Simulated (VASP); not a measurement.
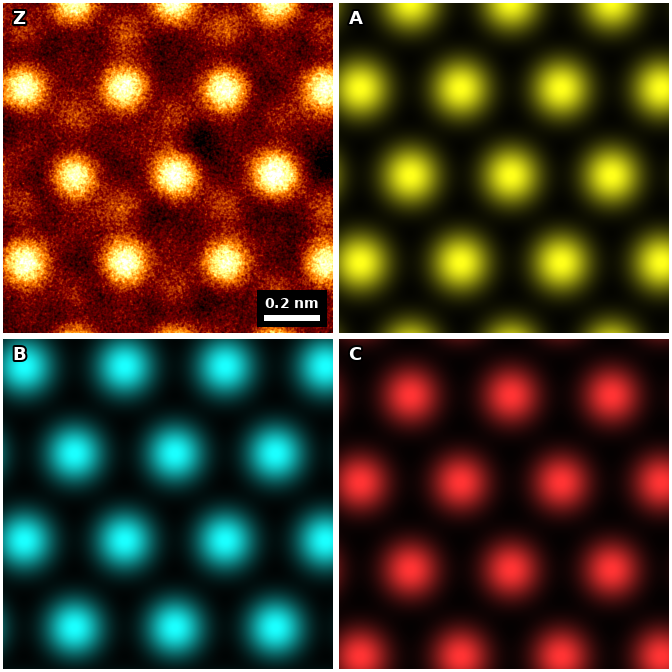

PtSeS (P3m1, No. 156) along [001]. Panel Z: Simulation: incoherent imaging, intensity Z^1.7 per atom, probe width 1.29 Å, thin sample. The display is stretched by a gamma of 0.8; percentages refer to the linear signal. Shot noise and the speckle of an amorphous layer were added. The other panels are simulated element maps (the number of atoms of one element along the beam, blurred by 1.7 Å; each on its own scale, no channelling). Atomic positions: a cell listed in the Materials Project, as set up for an electronic-structure calculation.

```cif
data_structure
_symmetry_space_group_name_H-M 'P3m1'
_symmetry_Int_Tables_number 156
_cell_length_a 3.6825
_cell_length_b 3.6825
_cell_length_c 5.4264
_cell_angle_alpha 90.000
_cell_angle_beta 90.000
_cell_angle_gamma 120.000
_cell_volume 63.73
loop_
_atom_site_label
_atom_site_type_symbol
_atom_site_symmetry_multiplicity
_atom_site_Wyckoff_symbol
_atom_site_fract_x
_atom_site_fract_y
_atom_site_fract_z
_atom_site_occupancy
Pt1 Pt 1 b 0.33333 0.66667 0.00807 1
Se1 Se 1 a 0.00000 0.00000 0.76167 1
S1 S 1 c 0.66667 0.33333 0.23026 1
```

### Which element does each lettered map show?

A: Pt, B: Se, C: S. The projected cell (3.68 × 3.68 Å, 120°) holds 3 columns: 1 of Pt, 1 of Se and 1 of S. No column is shared by two of the mapped elements.

Time and hardware: the PBE single point behind this (3 atoms in its input) needed 22 s of wall time on one MPI rank of Intel Xeon 6975P-C (Granite Rapids). Command: `mpirun -np 1 vasp_std > vasp.out`. The host was shared, so the time is rough.
